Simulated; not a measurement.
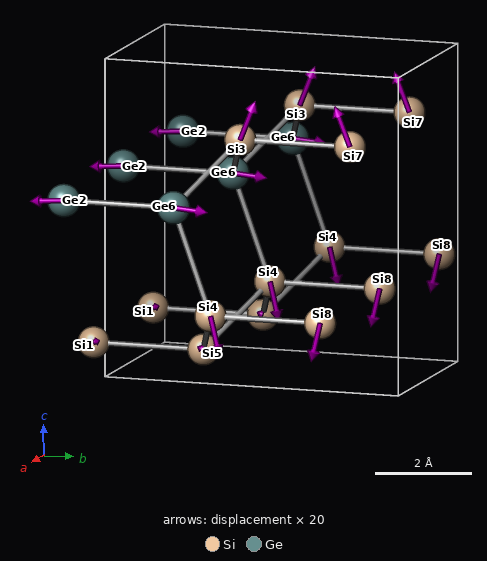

This is a relaxation of a crystal of Si3Ge (set up in Pmm2). The starting structure is drawn; purple arrows show the displacements (the part carried along by the change of the cell is left out), magnified 20 times.

Style: ball-and-stick. Shown: the cell of the calculation, repeated 2 × 1 × 1 with one cell outlined, slightly off an axis.

Case: 6 of 8 Ge sites taken by Si, cell and atoms relaxed.

These are results of an electronic-structure code, DFT PBE, scalar-relativistic, plane waves, PAW, not measurements.

Input
```yaml
crystal:
  lattice:
    - [1.9516110047, 3.3802894166, 0.0]
    - [0.0, 0.0, 6.4474088104]
    - [5.8548330139, -3.3802894167, 0.0]
  atoms:
    - { symbol: Si, position: [0.5, 0.0629179543, 0.1666666667] }
    - { symbol: Ge, position: [1.0, 0.0629179543, 0.6666666667] }
    - { symbol: Si, position: [0.5, 0.5629179543, 0.8333333333] }
    - { symbol: Si, position: [1.0, 0.5629179543, 0.3333333333] }
    - { symbol: Si, position: [0.5, 0.4370820457, 0.1666666667] }
    - { symbol: Ge, position: [1.0, 0.4370820457, 0.6666666667] }
    - { symbol: Si, position: [0.5, 0.9370820457, 0.8333333333] }
    - { symbol: Si, position: [1.0, 0.9370820457, 0.3333333333] }
basis:
  ecutwfc: 420
kpoints:
  mp_grid: { grid: [10, 6, 6] }
hamiltonian:
  xc: pbe
scf:
  occupations: { method: gaussian, width: 0.1 }
output:
  forces: true
  stress: true
  eigenvalues: true
relax:
  adjacent_minimum: "off"
  f_tol: 0.015
  max_steps: 60
  cell: { stress_tol: 0.15 }
```

Run as
```bash
dft run input.yaml --threads 1 --pin off --max-ram 2560MiB --backend cpu --events-out ev --progress --plain --runs-dir out
```

Q: What did the optimiser do to the structure, and how much energy did it gain?

A: After 2 accepted moves (3 points after the start) the energy has fallen by 7.7 meV per atom. The largest force component goes from 0.47 to 0.0074 eV/Å. The pressure goes from −0.38 to 0.00 GPa. The SCF was repeated once at an unchanged geometry on a basis and grid sized afresh for the cell, which shifted the energy by less than 0.05 meV per atom at most. The largest moves relative to the cell, 0.046 Å, are those of Si3 and Si7. Si3 goes along [0 1 2]. Largest moves by element: Si 0.046 Å, Ge 0.038 Å. Cell: a 3.903 → 3.897 Å (−0.2 %), b 6.447 → 6.434 Å (−0.2 %), c 6.761 → 6.752 Å (−0.1 %). Volume −0.5 %. Near-neighbour distances that change, for instance: Ge2–Ge6 2.412 → 2.484 Å, Si3–Si7 2.412 → 2.373 Å, Si1–Si7 2.395 → 2.362 Å, Ge2–Si8 2.395 → 2.420 Å. The space group stays Pmm2 (No. 25).

Timing: the PBE cell relaxation behind this (8 atoms in its input) took 2 min on one thread of Intel Xeon 6975P-C (Granite Rapids), with a peak memory of 0.72 GiB. The host was shared, so the time is rough. The program was a development build.
